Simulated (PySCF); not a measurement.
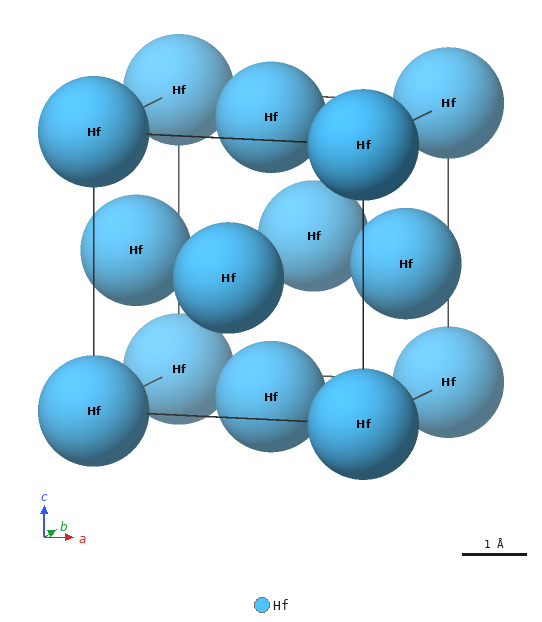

Figure 1. The input geometry (spheres-only view of the cell 4 times as large as that of the calculation, set on its symmetry axes, seen slightly off an axis).

Converge calculation of Hf

Hf (Fm-3m, 1 atom in the cell), computed with Kohn-Sham DFT of a periodic cell in Gaussian orbitals, PBE, TZVP-MOLOPT-SR/GTH-PBE, no spin polarisation (PySCF 2.14.0).

The structure derives from an entry of the Crystallography Open Database. It belongs to a series of runs on one base structure; here: basis = TZVP-MOLOPT-SR/GTH-PBE.

## What the program printed
```
Discarded 0 diffused primitive functions, 0 contracted functions
time reversal: False
k-points in IBZ                         weights
  0:  0.000000,  0.000000,  0.000000    1/125
  1:  0.600000,  0.600000,  0.000000    6/125
  2:  0.600000,  0.600000,  0.600000    8/125
  3:  0.800000,  0.400000,  0.400000    12/125
  4:  0.800000,  0.600000,  0.400000    24/125
  5:  0.800000,  0.800000,  0.000000    6/125
  6:  0.800000,  0.800000,  0.200000    24/125
  7:  0.800000,  0.800000,  0.400000    24/125
  8:  0.800000,  0.800000,  0.600000    12/125
  9:  0.800000,  0.800000,  0.800000    8/125

******** <class 'pyscf.pbc.scf.smearing.SmearingKsymAdaptedKRKS'> ********
method = SmearingKsymAdaptedKRKS
initial guess = minao
damping factor = 0
level_shift factor = 0
DIIS = <class 'pyscf.scf.diis.CDIIS'>
diis_start_cycle = 1
diis_space = 8
diis_damp = 0
SCF conv_tol = 1e-07
SCF conv_tol_grad = None
SCF max_cycles = 60
direct_scf = True
direct_scf_tol = 1e-13

******** PBC SCF flags ********
N kpts (BZ) = 125
N kpts (IBZ) = 10
Exchange divergence treatment (exxdiv) = ewald
    madelung (= occupied orbital energy shift) = 0.10928849205625116
    Total energy shift due to Ewald probe charge = -1/2 * Nelec*madelung = -0.655730952338
DF object = <pyscf.pbc.df.fft.FFTDF object>
XC functionals = pbe
small_rho_cutoff = 0
Uniform grid, mesh = [25 25 25]
Set gradient conv threshold to 0.000316228
nelec by numeric integration = 12.000000000018403
init E= -42.0630696844204
    sigma = 0.00183747  Optimized mu = 0.138257211393  entropy = 1.02895745624
nelec by numeric integration = 12.000000000000034
    Total E(T) = -47.1933048766856  Free energy = -47.1951955551427  E0 = -47.1942502159141
cycle= 1 E= -47.1933048766856  delta_E= -5.13  |g|= 7.21  |ddm|=  102
    sigma = 0.00183747  Optimized mu = 0.675728456962  entropy = 0.195914235742
nelec by numeric integration = 12.000000000000034
    Total E(T) = -48.6893684142341  Free energy = -48.6897284007649  E0 = -48.6895484074995
cycle= 2 E= -48.6893684142341  delta_E= -1.5  |g|=  4.4  |ddm|=  104
    sigma = 0.00183747  Optimized mu = 0.557866706211  entropy = 0.262539109357
nelec by numeric integration = 12.000000000000018
    Total E(T) = -49.2512128900969  Free energy = -49.2516952978342  E0 = -49.2514540939655
cycle= 3 E= -49.2512128900969  delta_E= -0.562  |g|= 0.117  |ddm|= 22.2
    sigma = 0.00183747  Optimized mu = 0.538214638935  entropy = 0.21474084239
nelec by numeric integration = 12.000000000000018
    Total E(T) = -49.2518786144538  Free energy = -49.2522731943095  E0 = -49.2520759043817
cycle= 4 E= -49.2518786144538  delta_E= -0.000666  |g|= 0.0301  |ddm|= 1.17
    sigma = 0.00183747  Optimized mu = 0.536689048842  entropy = 0.222608370064
nelec by numeric integration = 12.000000000000018
    Total E(T) = -49.2518961632324  Free energy = -49.2523051994341  E0 = -49.2521006813333
cycle= 5 E= -49.2518961632324  delta_E= -1.75e-05  |g|= 0.0014  |ddm|= 0.172
    sigma = 0.00183747  Optimized mu = 0.536755765527  entropy = 0.222266717347
nelec by numeric integration = 12.000000000000012
    Total E(T) = -49.2518968618882  Free energy = -49.2523052703134  E0 = -49.2521010661008
cycle= 6 E= -49.2518968618882  delta_E= -6.99e-07  |g|= 2.8e-05  |ddm|= 0.0078
    sigma = 0.00183747  Optimized mu = 0.536757098332  entropy = 0.222262351895
nelec by numeric integration = 12.000000000000018
    Total E(T) = -49.2518968699329  Free energy = -49.2523052703366  E0 = -49.2521010701348
cycle= 7 E= -49.2518968699329  delta_E= -8.04e-09  |g|= 8.27e-08  |ddm|= 0.000158
    sigma = 0.00183747  Optimized mu = 0.536757104794  entropy = 0.222262326846
nelec by numeric integration = 12.00000000000002
    Total E(T) = -49.2518968699789  Free energy = -49.2523052703367  E0 = -49.2521010701578
Extra cycle  E= -49.2518968699789  delta_E= -4.61e-11  |g|= 1.97e-08  |ddm|= 1.32e-06
converged SCF energy = -49.2518968699789
levels (eV)
k  0.0000  0.0000  0.0000   -45.033 -15.112 -15.112 -15.112 7.619 16.291 16.291 16.291 19.188 19.188 28.957
k  0.6000  0.6000  0.0000   -44.946 -15.844 -15.390 -15.390 11.526 12.897 16.528 20.591 20.591 21.119 26.947
k  0.6000  0.6000  0.6000   -44.972 -15.890 -15.214 -15.214 10.951 15.092 16.202 16.202 20.760 20.760 25.563
k  0.8000  0.4000  0.4000   -44.938 -15.824 -15.551 -15.376 12.243 13.193 16.130 19.491 21.318 22.237 24.063
k  0.8000  0.6000  0.4000   -44.945 -15.759 -15.559 -15.368 12.907 13.947 14.450 18.195 20.707 22.708 25.408
k  0.8000  0.8000  0.0000   -45.002 -15.410 -15.220 -15.220 9.349 14.633 17.011 17.398 17.398 19.835 31.268
k  0.8000  0.8000  0.2000   -44.967 -15.749 -15.328 -15.291 11.396 13.950 15.415 17.590 19.973 21.182 26.460
k  0.8000  0.8000  0.4000   -44.955 -15.856 -15.442 -15.268 12.335 14.167 15.333 17.099 20.574 22.187 24.424
k  0.8000  0.8000  0.6000   -44.981 -15.642 -15.351 -15.182 10.734 14.531 15.705 17.498 17.938 21.235 27.566
k  0.8000  0.8000  0.8000   -45.009 -15.420 -15.151 -15.151 8.916 15.245 16.688 16.688 18.916 18.916 29.744
Mulliken charges [-0.]
 ** Mulliken pop on meta-lowdin orthogonal AOs **
 ** Mulliken pop  **
pop of  0 Hf 5s           1.52617
pop of  0 Hf 6s           1.70777
pop of  0 Hf 7s           0.01880
pop of  0 Hf 8s           0.06783
pop of  0 Hf 5px          1.71334
pop of  0 Hf 5py          1.71334
pop of  0 Hf 5pz          1.71334
pop of  0 Hf 6px          0.03804
pop of  0 Hf 6py          0.03804
pop of  0 Hf 6pz          0.03804
pop of  0 Hf 7px          0.29231
pop of  0 Hf 7py          0.29231
pop of  0 Hf 7pz          0.29231
pop of  0 Hf 5dxy         0.47630
pop of  0 Hf 5dyz         0.44538
pop of  0 Hf 5dz^2        0.50722
pop of  0 Hf 5dxz         0.44538
pop of  0 Hf 5dx2-y2      0.47630
pop of  0 Hf 6dxy         0.02386
pop of  0 Hf 6dyz         0.02610
pop of  0 Hf 6dz^2        0.02163
pop of  0 Hf 6dxz         0.02610
pop of  0 Hf 6dx2-y2      0.02386
pop of  0 Hf 7dxy         0.00706
pop of  0 Hf 7dyz         0.00637
pop of  0 Hf 7dz^2        0.00774
pop of  0 Hf 7dxz         0.00637
pop of  0 Hf 7dx2-y2      0.00706
pop of  0 Hf 5f-3         0.00468
pop of  0 Hf 5f-2         0.00539
pop of  0 Hf 5f-1         0.00706
pop of  0 Hf 5f+0         0.00461
pop of  0 Hf 5f+1         0.00706
pop of  0 Hf 5f+2         0.00539
pop of  0 Hf 5f+3         0.00748
 ** Mulliken atomic charges  **
charge of    0Hf =      0.00000
```

This output came from the following input.

## Input file
```python
import json
import numpy as np
from pyscf.pbc import gto, scf, dft, df

cell = gto.Cell()
cell.basis = 'TZVP-MOLOPT-SR-GTH-q12'
cell.pseudo = 'GTH-PBE-q12'
cell.fromfile('Hf.cif')
cell.ke_cutoff = 80  # hartree
cell.exp_to_discard = 0.02
cell.precision = 1e-08
cell.space_group_symmetry = True
cell.symmorphic = False
cell.max_memory = 2940  # MB
cell.verbose = 4
cell.build()

res = {}
kpts = cell.make_kpts([5, 5, 5], space_group_symmetry=True, time_reversal_symmetry=True)
cell.space_group_symmetry = False  # the mesh holds the operations; no search on the supercells of the integral code
mf = dft.KRKS(cell, kpts, xc='pbe')
mf = mf.multigrid_numint()
mf = mf.smearing(sigma=0.00183747, method='fermi')  # hartree
mf.conv_tol = 1e-07
mf.max_cycle = 60

mf.kernel()
res.update(converged=bool(mf.converged), e_tot=mf.e_tot, nelec=cell.nelectron, nao=cell.nao, mesh=list(map(int, cell.mesh)), a=cell.lattice_vectors().tolist(), coords=cell.atom_coords().tolist(),
           mo_energy=[np.real(x).tolist() for x in mf.mo_energy], mo_occ=[np.real(x).tolist() for x in mf.mo_occ])
res.update(e_free=mf.e_free, e_zero=mf.e_zero)
res.update(kpts=kpts.kpts_scaled_ibz.tolist(), weights=kpts.weights_ibz.tolist())
res['parts'] = {k: float(np.real(v)) for k, v in mf.scf_summary.items() if np.isscalar(v)}
json.dump(res, open('results.json', 'w'))
if not mf.converged:
    raise SystemExit('SCF not converged')

print('levels (eV)')
for i, kp in enumerate(res['kpts'][:40]):
    print('k %7.4f %7.4f %7.4f  ' % tuple(kp), ' '.join('%.3f' % (x * 27.211386) for x in res['mo_energy'][i][:11]))

mf = mf.to_khf()  # unfold to the whole mesh
kpts = mf.kpts
# Mulliken populations
dm, s = np.asarray(mf.make_rdm1()), np.asarray(mf.get_ovlp())
sites = cell.aoslice_by_atom()[:, 2:]
tot = np.einsum('kij,kji->i', dm, s).real / len(kpts)
res['mulliken'] = [cell.atom_charge(i) - tot[a0:a1].sum() for i, (a0, a1) in enumerate(sites)]
print('Mulliken charges', np.round(res['mulliken'], 5))
res['meta_lowdin'] = mf.mulliken_meta()[1].tolist()
res['done'] = True
json.dump(res, open('results.json', 'w'))
```

## File Hf.cif
```
data_Hf
_cell_length_a 3.13955411
_cell_length_b 3.13955411
_cell_length_c 3.13955411
_cell_angle_alpha 60.00000000
_cell_angle_beta 60.00000000
_cell_angle_gamma 60.00000000
_space_group_name_H-M_alt 'P1'
_space_group_name_Hall 'P 1'
_space_group_IT_number 1
loop_
_space_group_symop_operation_xyz
'x,y,z'
loop_
_atom_site_label
_atom_site_type_symbol
_atom_site_symmetry_multiplicity
_atom_site_Wyckoff_symbol
_atom_site_fract_x
_atom_site_fract_y
_atom_site_fract_z
_atom_site_occupancy
Hf1 Hf 1 a 0.0000000000 0.0000000000 0.0000000000 1
```

Command:
```bash
OMP_NUM_THREADS=2 python -u run.py > log
```

## Key numbers

```tsv
quantity	value
outcome	converged
space group (tolerance 0.01 Å)	Fm-3m (225)
electrons treated	12
free energy	−1340.2235 eV
total energy	−1340.2124 eV
Fermi energy of the self-consistent step	14.606 eV
gap on the k-point mesh	none (metallic)
hardware	2 threads of Intel Xeon @ 2.50GHz (Skylake/Cascade Lake), 12 GiB of memory available, shared host
wall time	3.6 min (CPU time 6.1 min)
peak memory	2.5 GiB
```

Points of doubt noted for this run: coarse mesh. Spin–orbit coupling is left out, which matters for Hf. The k-point mesh is coarse for a cell of this size, so the results may not be converged.
